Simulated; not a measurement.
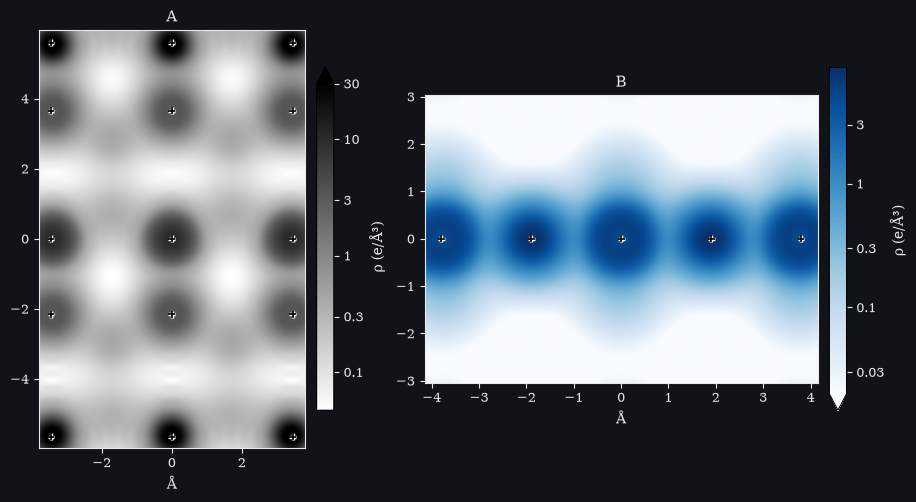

The valence pseudo-density of 2 systems, each on a plane through atoms (crosses mark nuclei in the plane).

All numbers below come from an electronic-structure code, DFT PBEsol, scalar-relativistic, plane waves, PAW.

System 1: WO3, the (011) plane of the conventional cell. Space group Pm-3m; a cell that goes back to a database of computed crystals (as listed there, or changed since), not necessarily the ambient phase; PAW files of the earlier set (soft_1).

System 2: In3GaN4, the (100) plane of the conventional cell. Space group P3m1; a cell that goes back to a database of computed crystals (as listed there, or changed since), not necessarily the ambient phase; PAW files of the earlier set (soft_1).

Q: Match each panel to its system.

A: Panel A is system 2, In3GaN4: the plane holds In, Ga and N. Ga–N (1.93 Å): ρ at the midpoint is about 0.77 e/Å³. Panel B is system 1, WO3: the plane holds W and O. W–O (1.90 Å): ρ at the midpoint is about 1.1 e/Å³.

Wall-clock times: PBEsol cell relaxation (4 atoms), 40 s on one thread; PBEsol single point (8 atoms), 44 s on 4 threads. They ran on Arm Neoverse N1. This isn't a like-for-like benchmark. The hosts were shared, so the times are rough. The program was a development build.
